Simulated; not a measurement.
Cell and atoms:

```
CELL_PARAMETERS angstrom
3.90931 0.00000 0.00000
0.00000 3.90931 0.00000
0.00000 0.00000 5.42020
ATOMIC_POSITIONS crystal
Cu 0.00000 0.00000 0.00000
Cl 0.50000 0.00000 0.25000
Cu 0.50000 0.50000 0.50000
Cl 0.00000 0.50000 0.75000
```

Question: Interpret the file: composition, symmetry and coordination.

Answer: The stoichiometry is CuCl. The lattice is body-centred tetragonal and the space group I-4m2 (No. 119). Counting shared atoms by their share gives 2 Cu, 2 Cl, or 4 atoms. Cu bonds to four Cl in a tetrahedral arrangement at 2.38 Å. Each Cl atom is coordinated by four Cu in a tetrahedral arrangement at 2.38 Å. The bonds build a three-dimensional framework.

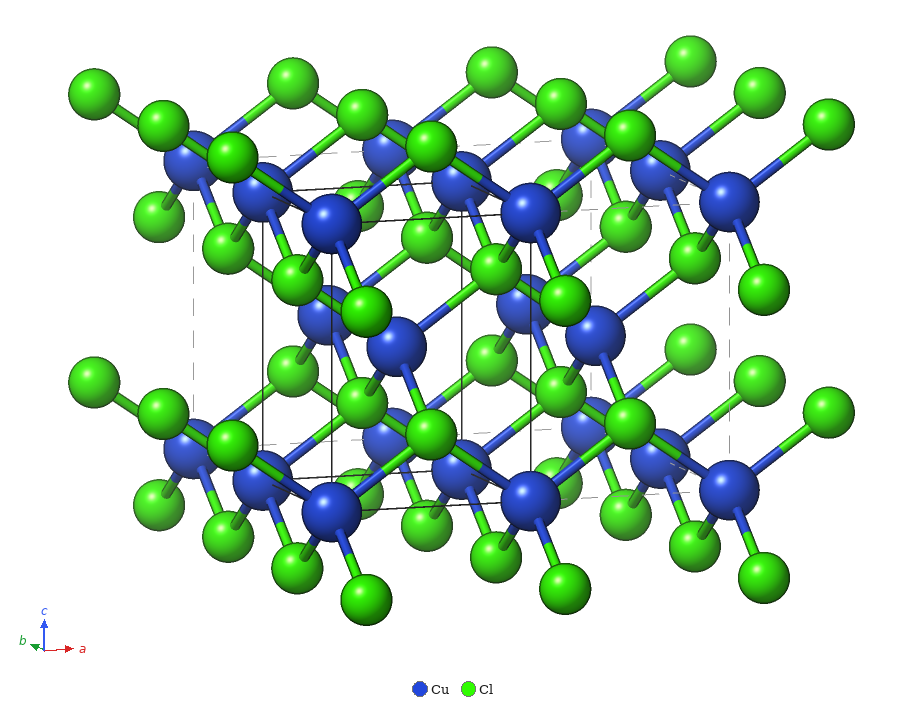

Structure drawing (ball-and-stick), viewed slightly off an axis. The solid frame is a single conventional unit cell within a 2×2×1 block. Some neighbours outside the box are added.

The structure was taken from a structure as deposited in the Crystallography Open Database. The cell was then strained or its atoms displaced on purpose. It was the input of a calculation with the program.

At this level of theory the cell isn't at rest (stretched, at -8 GPa), so its distances can differ from those at equilibrium, the more so the softer the solid.

The run behind this (2 atoms in its input) took 50 s on one thread of Arm Neoverse V2, with a peak memory of 0.5 GiB. The command was `dft run input.yaml --threads 1 --pin off --max-ram 3072MiB --backend cpu --events-out ev --progress --plain --runs-dir out`. The host was shared, and the program was a development build.
